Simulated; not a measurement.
```
CELL_PARAMETERS angstrom
-5.82224 -3.36147 0.00000
-1.94075 3.36147 0.00000
0.58222 0.33615 -13.58853
ATOMIC_POSITIONS crystal
Ga 0.10488 0.50000 0.38217
Ga 0.60488 0.00000 0.38217
Ga 0.15194 0.50000 0.85274
Ga 0.65194 0.00000 0.85274
Ga 0.24802 0.00000 0.14689
Ga 0.74802 0.50000 0.14689
Ga 0.29508 0.00000 0.61746
Ga 0.79508 0.50000 0.61746
P 0.08728 0.50000 0.20614
P 0.58728 0.00000 0.20614
P 0.13434 0.50000 0.67670
P 0.63434 0.00000 0.67670
P 0.27748 0.00000 0.44142
P 0.77748 0.50000 0.44142
P 0.32453 0.00000 0.91198
P 0.82453 0.50000 0.91198
```

Space group Cm; a point of a scan over the structure, not its minimum; a structure from a database of computed crystals, not necessarily the ambient phase; not relaxed (largest force 1.0 eV/Å); PAW files of the earlier set (soft_1).

Theory: DFT PBE, scalar-relativistic, plane waves, PAW.

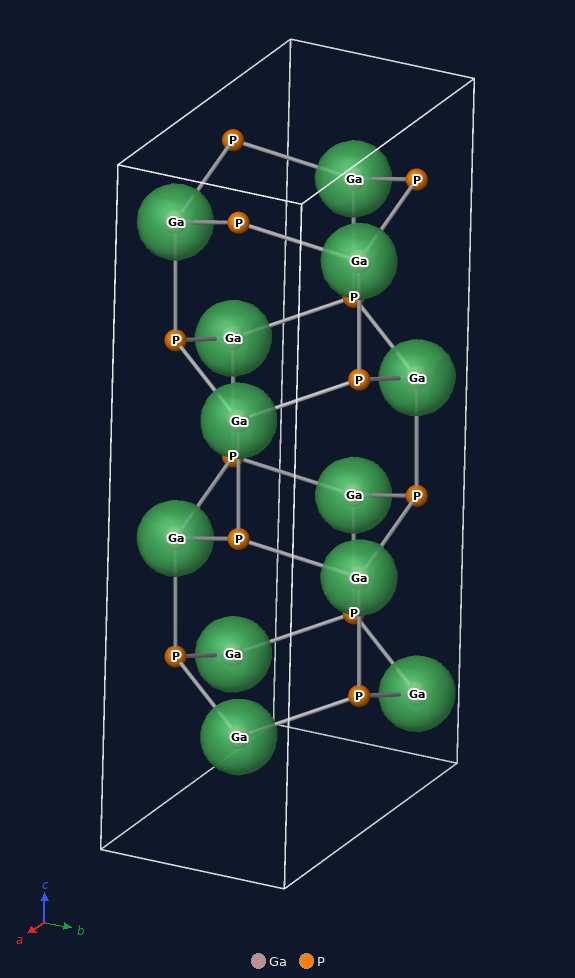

GaP. Isosurface of the valence pseudo-density at 1 e/Å³ (green), seen at an oblique angle. Sticks mark near contacts.

In a PAW calculation such maps are meaningful between the atoms, not at the nuclei.

### How is the density connected at this value?

At this value the density breaks into separate islands; it holds about 50 % of the electrons treated as valence (semicore included). It bridges none of the near contacts. It is pinched off along the sampled Ga–P (2.38 Å) contacts. On the grid the lowest density along these lines, outside the cores, is 0.51 e/Å³ (Ga–P, 2.38 Å).

The PBE single point behind this (8 atoms in its input) took 25 s on 2 threads of Arm Neoverse V1, with a peak memory of 0.53 GiB. Launch command: `dft run input.yaml --threads 2 --pin off --max-ram 4096MiB --backend cpu --events-out ev --progress --plain --runs-dir out`. The host was shared, so the time is rough. The program was a development build.
